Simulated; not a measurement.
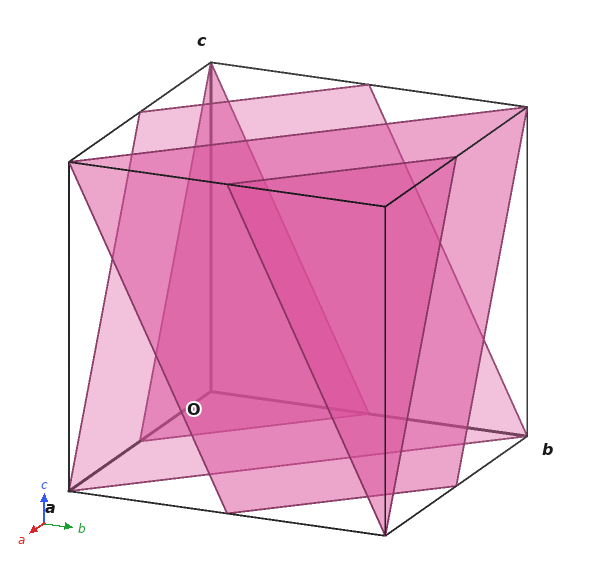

Crystal: KZnF3, the end point of a relaxation with DFT LDA, scalar-relativistic, plane waves, PAW. Every member of one family of equally spaced planes, hx + ky + lz = a whole number, that cuts the unit cell is shaded (one member passes through the origin O, touching the cell only at an edge or corner). The drawing is computed from the coordinates (standard cell, symmetry found to 0.002 Å).

a = 3.974 Å, b = 3.974 Å, c = 3.974 Å, α = 90.00°, β = 90.00°, γ = 90.00°.

What are the Miller indices?

(2 2 1); the opposite sign names the same planes. The member next to the origin meets the axes a at 1/2, b at 1/2, c at 1.

What is the spacing?

d = 1.325 Å.

The space group is Pm-3m, No. 221. How many reflections hkl are equivalent to this one (itself included), and does it occur?

24 reflections are equivalent in the Laue class m-3m. The space group allows the reflection.

Timing: the LDA cell relaxation behind this (5 atoms in its input) took 14 s of wall time on one thread of Arm Neoverse V2. The host was shared, and the program was a development build.
